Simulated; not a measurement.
**TiAl: one change and its effect**

System: TiAl (P4/mmm, 2 atoms in the cell).
Method of run 1: DFT, PBE, all-electron LAPW, scalar-relativistic, no spin polarisation.

The structure derives from an entry of the Crystallography Open Database. Text and figures count atoms from 1; the logs count them from 0 in places.

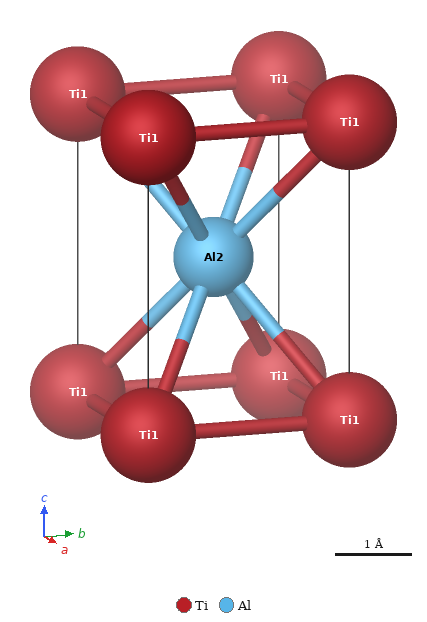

Fig. 1: The structure (ball-and-stick view of the cell of the calculation, seen slightly off an axis; atoms are numbered from 1 in the order of the input). Near neighbours in the crystal (not all of them lie inside the picture): Ti has 8 Al at 2.85 Å and 4 Ti at 2.84 Å; Al has 4 Al at 2.84 Å and 8 Ti at 2.85 Å.

Input, run 1:
```yaml
crystal:
  lattice:
    - [2.8373, 0.0, 0.0]
    - [0.0, 2.8373, 0.0]
    - [0.0, 0.0, 4.0591]
  atoms:
    - { symbol: Ti, position: [0.0, 0.0, 0.0] }
    - { symbol: Al, position: [0.5, 0.5, 0.5] }
kpoints:
  mp_grid: { grid: [12, 12, 8] }
scf:
  occupations: { method: cold, width: 0.15 }
hamiltonian:
  xc: pbe
  pseudopotentials: { kind: all_electron, lapw: { basis_error: 0.001 } }
output:
  forces: true
  stress: true
  eigenvalues: true
```

Hardware: 1 thread of an x86-64 CPU, shared host.

Output, shortened to warnings, some set-up lines, iterations and results (run 1):
```
Basis set: ecut = 229.91214063438255 eV, 255 PW (Γ), exchange–correlation at level 2
Symmetry: 16 space group operations
k-points: 140 of 1152
Initial density: superposition of atomic densities (chi_scale 0.1, normalization cell, long waves kept (reshape's long-wave potential 0.00 eV rms))
[...]
SCF iter   1: F=—  HF=-29841.838176 eV  |F-HF|=—  |Δ(HF+E_count)|=         —  Δρ=2.03e-2  dr2=1.64e-1  ethr=7.14e-4  ⟨swp⟩=2.8  Hψ=15979  notcnv=0
SCF iter   2: F=—  HF=-29841.733414 eV  |F-HF|=—  |Δ(HF+E_count)|=   1.05e-1  S|Δr|=    0.00e0  Δρ=1.47e-2  dr2=2.07e-1  ethr=7.14e-4  ⟨swp⟩=2.2  Hψ=6975  notcnv=0
SCF iter   3: F=—  HF=-29841.714347 eV  |F-HF|=—  |Δ(HF+E_count)|=   1.91e-2  S|Δr|=    0.00e0  Δρ=1.25e-2  dr2=1.19e-1  ethr=7.14e-4  ⟨swp⟩=3.0  Hψ=7330  notcnv=0
SCF iter   4: F=—  HF=-29841.667372 eV  |F-HF|=—  |Δ(HF+E_count)|=   4.70e-2  S|Δr|=    0.00e0  Δρ=2.99e-3  dr2=3.31e-3  ethr=1.44e-5  ⟨swp⟩=2.0  Hψ=10979  notcnv=0
SCF iter   5: F=—  HF=-29841.667391 eV  |F-HF|=—  |Δ(HF+E_count)|=         —  Δρ=3.60e-4  dr2=1.14e-4  ethr=1.44e-5  ⟨swp⟩=2.0  Hψ=6409  notcnv=0
SCF iter   6: F=—  HF=-29841.667323 eV  |F-HF|=—  |Δ(HF+E_count)|=   6.79e-5  S|Δr|=    0.00e0  Δρ=3.59e-5  dr2=4.86e-7  ethr=4.96e-7  ⟨swp⟩=2.1  Hψ=6433  notcnv=0
SCF iter   7: F=-29841.667323 eV  HF=-29841.667323 eV  |F-HF|=5.12e-8  |Δ(HF+E_count)|=   2.36e-7  S|Δr|=    0.00e0  Δρ=8.01e-6  dr2=4.98e-8  ethr=2.11e-9  ⟨swp⟩=2.9  Hψ=6695 …
SCF 1 converged in 7 iterations: F = -29841.667323 eV  dr2 = 4.98e-8
SCF converged after 7 iterations
Stability not checked: this state was not tested for a lower state beside it, because cold or Methfessel-Paxton smearing, or corrected tetrahedra, fill the levels in a way that the test cannot read (fill_not_monotonic; see scf.lower_state_search)
Free energy (F): -29841.667323 eV
Harris-Foulkes:  -29841.667323 eV  (|F-HF|=5.12e-8)
Internal energy: -29841.671542 eV  (E = F + TS)
E sigma→0 (E₀):  -29841.668729 eV
Entropy (-TS):   0.004219 eV (2.110 meV/atom)
Fermi energy:    12.028704 eV
--- Per-component energies (eV) ---
  E_band       = -640.881213
  E_kinetic    = 30078.909100
  E_xc         = -1656.108839
  E_electrostatic = -58264.471803  (all electrons and nuclei)
  E_smearing   = 0.004219  (= −TS)
  E_closure    = 0.000000  (closes the sum)
  E_atoms      = -29830.403974  (free atoms, spherical and without spin; not in F)
  Σ components = -29841.667323   (vs F -29841.667323, Δ=0.00e0)
  Basis errors (estimates in eV, not in F): energy 9.3e-5 per atom: plane waves 5.0e-5 (2.5e-5 summed), levels above the bands 0.0e0, relativity 5.4e-9, radial functions 4.3e-5, core shells 4.3e-8; eigenvalues (radial functions only) 1.6e-6; not estimated: angular momenta, meshes, grids; target …
--- Forces (eV/Å), atoms counted from 1 ---
  atom   1  Ti     0.00000000     0.00000000     0.00000000
  atom   2  Al     0.00000000     0.00000000     0.00000000
  max |Σ_I F_I| component: 2.47e-32 eV/Å
--- Stress (GPa, compression-positive) ---
       -0.933805       0.000000       0.000000
        0.000000      -0.933805       0.000000
        0.000000       0.000000      -0.513281
  P = ⅓ Tr σ = -0.7936 GPa (-7.936 kbar)
```

For run 2 the input was changed thus:
```diff
-  occupations: { method: cold, width: 0.15 }
+  occupations: { method: fermi_dirac, width: 0.28 }
```

What does this change do to the results?

The energy of run 2 (smearing taken to zero) is 2.1 meV per atom lower, which measures how much it depends on this numerical setting. The pressure goes from −0.79 to 0.19 GPa. The number of SCF iterations is the same.

Output, shortened to warnings, some set-up lines, iterations and results (run 2):
```
Basis set: ecut = 229.91214063438255 eV, 255 PW (Γ), exchange–correlation at level 2
Symmetry: 16 space group operations
k-points: 140 of 1152
Initial density: superposition of atomic densities (chi_scale 0.1, normalization cell, long waves kept (reshape's long-wave potential 0.00 eV rms))
[...]
SCF iter   1: F=—  HF=-29842.045985 eV  |F-HF|=—  |Δ(HF+E_count)|=         —  Δρ=1.89e-2  dr2=1.44e-1  ethr=6.23e-4  ⟨swp⟩=2.8  Hψ=16814  notcnv=0
SCF iter   2: F=—  HF=-29841.951552 eV  |F-HF|=—  |Δ(HF+E_count)|=   9.44e-2  Δρ=1.35e-2  dr2=1.77e-1  ethr=6.23e-4  ⟨swp⟩=2.5  Hψ=6984  notcnv=0
SCF iter   3: F=—  HF=-29841.936720 eV  |F-HF|=—  |Δ(HF+E_count)|=   1.48e-2  Δρ=1.21e-2  dr2=1.14e-1  ethr=6.23e-4  ⟨swp⟩=3.0  Hψ=7639  notcnv=0
SCF iter   4: F=—  HF=-29841.893016 eV  |F-HF|=—  |Δ(HF+E_count)|=   4.37e-2  Δρ=2.71e-3  dr2=2.43e-3  ethr=1.06e-5  ⟨swp⟩=2.1  Hψ=11884  notcnv=0
SCF iter   5: F=—  HF=-29841.893008 eV  |F-HF|=—  |Δ(HF+E_count)|=         —  Δρ=1.06e-4  dr2=2.75e-6  ethr=1.06e-5  ⟨swp⟩=2.0  Hψ=6912  notcnv=0
SCF iter   6: F=—  HF=-29841.892999 eV  |F-HF|=—  |Δ(HF+E_count)|=   8.66e-6  Δρ=3.48e-5  dr2=5.78e-7  ethr=1.20e-8  ⟨swp⟩=3.0  Hψ=7804  notcnv=0
SCF iter   7: F=-29841.892999 eV  HF=-29841.892999 eV  |F-HF|=2.35e-9  |Δ(HF+E_count)|=   1.49e-7  Δρ=3.19e-6  dr2=2.44e-9  ethr=2.51e-9  ⟨swp⟩=2.0  Hψ=6911  notcnv=0
SCF 1 converged in 7 iterations: F = -29841.892999 eV  dr2 = 2.44e-9
SCF converged after 7 iterations
Free energy (F): -29841.892999 eV
Harris-Foulkes:  -29841.892999 eV  (|F-HF|=2.35e-9)
Internal energy: -29841.452796 eV  (E = F + TS)
E sigma→0 (E₀):  -29841.672898 eV
Entropy (-TS):   -0.440203 eV (-220.101 meV/atom)
Fermi energy:    12.118362 eV
--- Per-component energies (eV) ---
  E_band       = -640.370330
  E_kinetic    = 30079.297944
  E_xc         = -1656.156257
  E_electrostatic = -58264.594483  (all electrons and nuclei)
  E_smearing   = -0.440203  (= −TS)
  E_closure    = 0.000000  (closes the sum)
  E_atoms      = -29830.403974  (free atoms, spherical and without spin; not in F)
  Σ components = -29841.892999   (vs F -29841.892999, Δ=0.00e0)
  Basis errors (estimates in eV, not in F): energy 9.6e-5 per atom: plane waves 5.0e-5 (2.5e-5 summed), levels above the bands 5.6e-11, relativity 5.3e-9, radial functions 4.5e-5, core shells 4.3e-8; eigenvalues (radial functions only) 1.6e-6; not estimated: angular momenta, meshes, grids; target …
--- Forces (eV/Å), atoms counted from 1 ---
  atom   1  Ti    -0.00000000     0.00000000     0.00000000
  atom   2  Al     0.00000000    -0.00000000     0.00000000
  max |Σ_I F_I| component: 1.73e-31 eV/Å
--- Stress (GPa, compression-positive) ---
        0.021980       0.000000       0.000000
        0.000000       0.021980       0.000000
        0.000000       0.000000       0.540231
  P = ⅓ Tr σ = 0.1947 GPa (1.947 kbar)
```

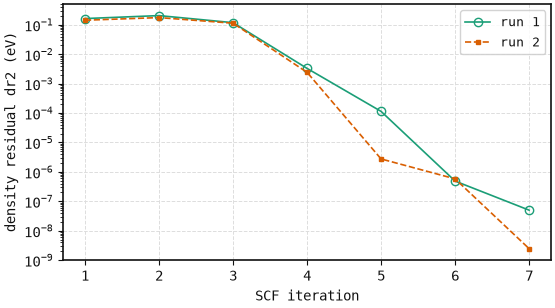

Fig. 2: Convergence of the two runs: density residual dr2 against the SCF iteration. Run 1 takes 7 iterations in all, and run 2 takes 7.

The two runs side by side:

| quantity | run 1 | run 2 |
| --- | --- | --- |
| outcome | converged | converged |
| free energy per atom (eV) | −14920.8337 | −14920.9465 |
| energy per atom, smearing taken to zero (eV) | −14920.8344 | −14920.8364 |
| pressure (GPa) | −0.79 | 0.19 |
| largest force (eV/Å) | 0.000 | 0.000 |
| SCF iterations | 7 | 7 |
| irreducible k-points | 140 | 140 |
| plane waves at Γ | 255 | 255 |
| wall time (shared host) | 9.7 s | 9.8 s |
